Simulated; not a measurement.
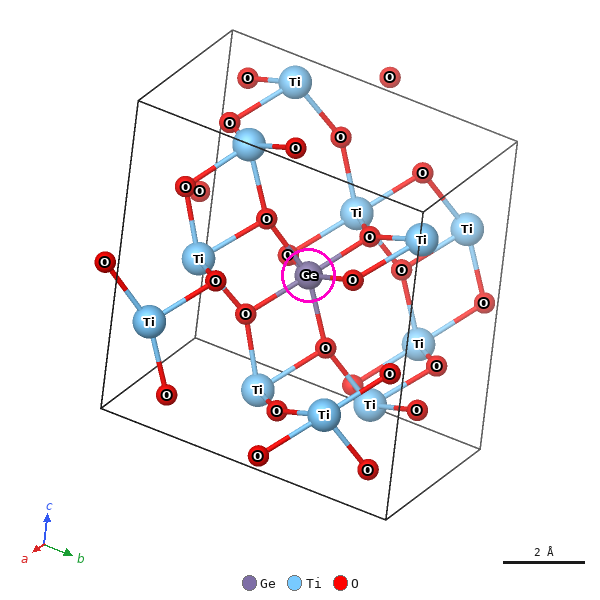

Drawn in the ball-and-stick manner and seen slightly off an axis. The wireframe shows the supercell. The host is TiO$_{2}$, in a cell of 30 sites, and the cell carries a charge of -1. A ring marks the defect's site.

### Name the defect and give its surroundings.

Germanium on a titanium site (a substitutional impurity). It is bonded to six O in a distorted octahedral arrangement at about 1.9 Å. Some metal-metal contacts may not be counted.

The atoms were relaxed in the host's cell with the program, DFT PBE+U, scalar-relativistic, plane waves, PAW.

Cost: the PBE+U relaxation behind this (30 atoms in its input) took 2.3 min of wall time on 4 threads of AMD EPYC 9R45 (Zen 5), with a peak memory of 1.8 GiB. The machine was shared, and the program was a development build.
